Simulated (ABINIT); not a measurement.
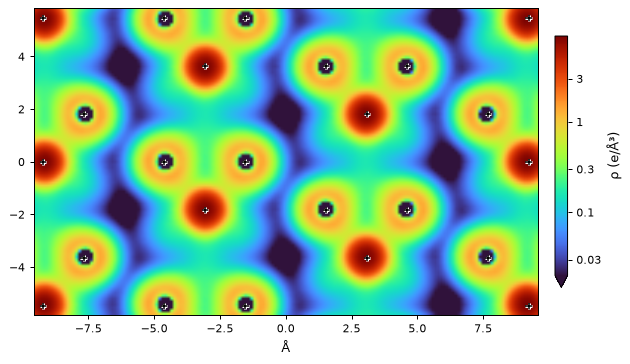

The valence electron density on a plane through atoms (crosses mark nuclei in the plane).

All numbers below come from Kohn-Sham DFT of a periodic cell, TB-mBJ, JTH PAW LDA v2.0 (ABINIT).

Candidates:
A. HfS$_{2}$, a = 3.64 Å, b = 3.64 Å, c = 6.06 Å, α = 90.00°, β = 90.00°, γ = 120.00°. Space group P-3m1; a structure from a database of computed crystals, not necessarily the ambient phase.
B. MoS$_{2}$, a = 3.16 Å, b = 3.16 Å, c = 18.45 Å, α = 90.00°, β = 90.00°, γ = 120.00°. Space group R3m.

Which system is this?

Candidate B: MoS$_{2}$ on the (110) plane of the conventional cell, which holds Mo and S. Mo–S (2.39 Å): ρ is about 0.66 e/Å³ halfway.

Cost: of two timed runs behind this (TB-mBJ band structure; inputs of 3 atoms), the shorter took 10 min of wall time and the longer 25 min, on one thread of Arm Neoverse V2. The hosts were shared with other jobs.
